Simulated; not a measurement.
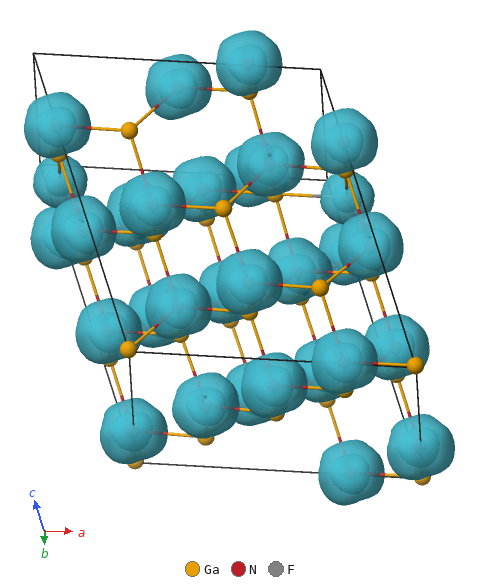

Ga16N16F (cell charge −1, with a compensating background) (cell with a defect). Isosurface of the electron localisation function at 0.75 (cyan), seen at an oblique angle. Only the valence region is drawn (cores and ρ < 0.01 e/Å³ removed). Sticks mark near contacts.

The calculation used an electronic-structure code, DFT PBE, scalar-relativistic, plane waves, PAW.

Core electrons are frozen (PAW), and the valence fields are smoothed inside the atomic spheres.

Input

```
crystal:
  lattice:
    - [-4.5484769843, -4.5484769843, 4.5484769843]
    - [4.5484769843, 4.5484769843, 4.5484769843]
    - [-4.5484769843, 4.5484769843, -4.5484769843]
  atoms:
    - { symbol: Ga, position: [0.7578515244, 0.5034038622, 0.7620532504] }
    - { symbol: Ga, position: [0.0019871772, 0.500157193, 0.509050717] }
    - { symbol: Ga, position: [0.7463421238, 0.7446448566, 0.5022319326] }
    - { symbol: Ga, position: [0.251715379, 0.5007635238, 0.2666405175] }
    - { symbol: Ga, position: [0.0009790778, 0.7503581216, 0.2524769889] }
    - { symbol: Ga, position: [0.7417200969, -0.0092436832, 0.2409718629] }
    - { symbol: Ga, position: [0.5092191076, 0.5006863165, 0.0054314087] }
    - { symbol: Ga, position: [0.2604661154, 0.7728281402, 0.0105668297] }
    - { symbol: Ga, position: [-0.0013118298, 0.0050695902, 0.008183434] }
    - { symbol: Ga, position: [0.7472020071, 0.2457800374, 0.0054175062] }
    - { symbol: Ga, position: [0.4986514402, 0.7501278468, 0.754773359] }
    - { symbol: Ga, position: [0.2522823167, 0.0050504008, 0.7545695359] }
    - { symbol: Ga, position: [-0.0603399426, 0.1924858771, 0.6939895766] }
    - { symbol: Ga, position: [0.4850407442, -0.0092624868, 0.4975947513] }
    - { symbol: Ga, position: [0.2483839046, 0.2464795661, 0.5017034249] }
    - { symbol: Ga, position: [0.5024069021, 0.2576518043, 0.2583007049] }
    - { symbol: "N", position: [-0.0027769356, 0.7660730908, 0.0129403143] }
    - { symbol: "N", position: [0.2561368914, 0.7614602907, 0.7551481133] }
    - { symbol: "N", position: [4.26694e-05, 0.001218205, 0.7559409813] }
    - { symbol: "N", position: [0.501754062, 0.7510697362, 0.5087004426] }
    - { symbol: "N", position: [0.2435896999, -0.0021846052, 0.5020190747] }
    - { symbol: "N", position: [-0.0089466881, 0.2326807961, 0.4805849086] }
    - { symbol: "N", position: [0.7527875753, 0.7510728874, 0.2576489662] }
    - { symbol: "N", position: [0.5075627934, 0.01398643, 0.2634527173] }
    - { symbol: "N", position: [0.2506327315, 0.2515618803, 0.255445177] }
    - { symbol: "N", position: [-0.0083578183, 0.4941328456, 0.2482872835] }
    - { symbol: "N", position: [0.7461359867, -0.0021582601, -0.000482089] }
    - { symbol: "N", position: [0.4995171967, 0.2515527883, 0.0065249742] }
    - { symbol: "N", position: [0.3174952266, 0.5652865828, 0.074767541] }
    - { symbol: "N", position: [0.7223904062, 0.2333955154, 0.7421730314] }
    - { symbol: "N", position: [0.4971115561, 0.4985156568, 0.7530572683] }
    - { symbol: "N", position: [0.7508896998, 0.5027009549, 0.5067361234] }
    - { symbol: F, position: [0.0432523095, 0.4852056242, -0.2075060214] }
  host:
    lattice:
      - [0.0, 2.2742384922, 2.2742384922]
      - [2.2742384922, 0.0, 2.2742384922]
      - [2.2742384922, 2.2742384922, 0.0]
    atoms:
      - { symbol: Ga, position: [0.0, 0.0, 0.0] }
      - { symbol: "N", position: [0.75, 0.75, 0.75] }
total_charge: -1
basis:
  ecutwfc: 420
  xc_grid: 2
kpoints:
  mp_grid: { grid: [2, 2, 2], shift: [0.5, 0.5, 0.5] }
hamiltonian:
  xc: pbe
scf:
  occupations: { method: gaussian, width: 0.01 }
output:
  forces: true
  stress: false
  eigenvalues: true
  charged_corrections:
    defect_position: [0.0, 0.5, 0.0]
    epsilon: [[10.9988, 0.0, 0.0], [0.0, 10.9988, 0.0], [0.0, 0.0, 10.9988]]
  write_density: true
  write_potential: true
  elf: true
  volumetric_format: npy
relax:
  adjacent_minimum: "off"
  f_tol: 0.025
  max_steps: 45
```

Command:

```sh
dft run input.yaml --threads 4 --pin off --max-ram 10240MiB --backend cpu --events-out ev --progress --plain --runs-dir out
```

The fields are those of the run's last geometry, not of the input's.

Describe the localisation domains.

Answer. The surface consists of one region wrapped around F (its valence shell) and 16 regions wrapped around N (the valence shell of each), counted in one cell of 33 atoms. Regions shared between cells count once.

Values along the shortest contacts:
Ga–N (1.92 Å): the ELF peaks at about 0.85 in the valence shell of N, 0.6 Å from its nucleus, and is about 0.50 at the midpoint. Ga–F (1.98 Å): the ELF peaks at about 0.80 in the valence shell of F, 0.5 Å from its nucleus, and is about 0.15 at the midpoint (no localised pair shows between them).

Does the calculation make it a metal, or give it a gap?

Answer. It is gapped, with a Kohn–Sham gap of 3.5 eV on the k-point mesh (the band edges may lie off the mesh, which would make the gap smaller).

Time and hardware: the PBE relaxation behind this (33 atoms in its input) took 2.8 min of wall time on 4 threads of Arm Neoverse N1, with a peak memory of 1.5 GiB. The machine was shared, so the time is rough. The program was a development build.
